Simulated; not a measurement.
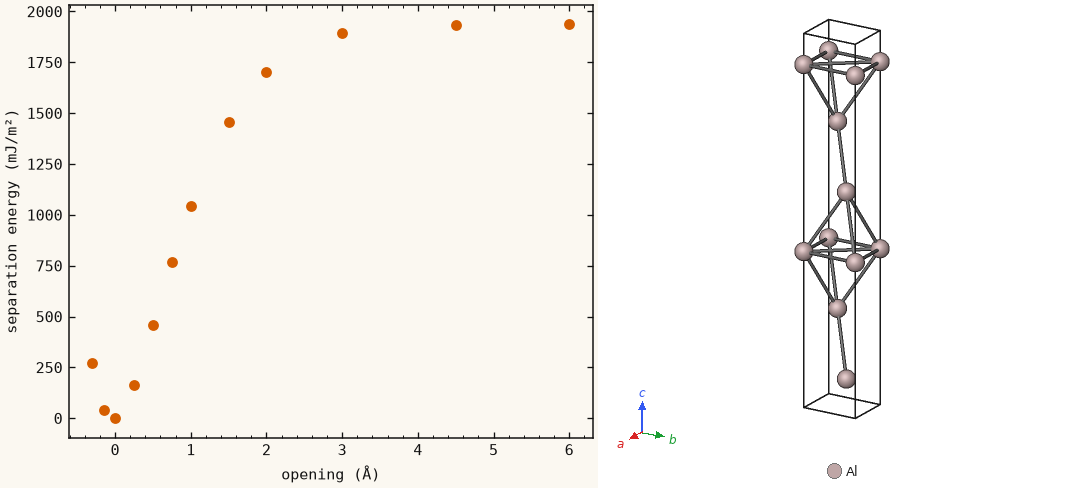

The picture above shows the separation energy against opening for Al, space group Fm-3m (No. 225). The cell is drawn beside the plot.

Structure:
```xyz
6
Lattice="2.0240 -2.0240 0.0000 2.0240 0.0000 -2.0240 8.0959 8.0959 8.0959" Properties=species:S:1:pos:R:3 pbc="T T T"
Al    3.3732   -0.6748   -0.6748
Al    7.4211    7.4211    7.4211
Al    3.3732    1.3492    1.3492
Al    7.4211    3.3732    3.3732
Al    3.3732    3.3732    3.3732
Al    7.4211    5.3971    5.3971
```

Method: rigid opening of a crystal across a plane by lengthening cell vector c along the normal, one cut a cell, unrelaxed, by plane-wave density functional theory with PAW datasets, free energies less that of the undisturbed cell; scalar-relativistic. Level: PBEsol, no spin polarisation.

```csv
setting,value
wave cutoff,420 eV
k mesh,19×19×4
occupations,Gaussian
smearing width,0.15 eV
k shift,"(0, 0, 0) (mesh steps)"
start,as given
height of the cut,0 (fraction of cell vector c)
```

From this curve and the settings, what does the calculation give for the traction at the same points?

The traction goes from −24.11 GPa at opening −0.30 Å to 0.01 GPa at 6.00 Å, not monotonically, with a high of 12.53 GPa at 0.50 Å.

```tsv
opening (Å)	traction (GPa)
-0.30	-24.11
-0.15	-7.99
0.00	1.74
0.25	10.23
0.50	12.53
0.75	11.85
1.00	10.20
1.50	6.41
2.00	3.57
3.00	0.80
4.50	0.04
6.00	0.01
```

Keep in mind: reference crystal is not relaxed.

Cost: 12 of the runs behind this (PBEsol single point; inputs of 6 atoms) needed 1.8 to 5.9 s of wall time each (median 3.9 s), on 2 threads of AMD EPYC 9R45 (Zen 5) or Intel Xeon 6975P-C (Granite Rapids). Launch command: `dft run input.yaml --threads 2 --pin off --max-ram 5120MiB --backend cpu --events-out ev --progress --plain --runs-dir out`. The hosts were shared, so the times are rough. The program was a development build.
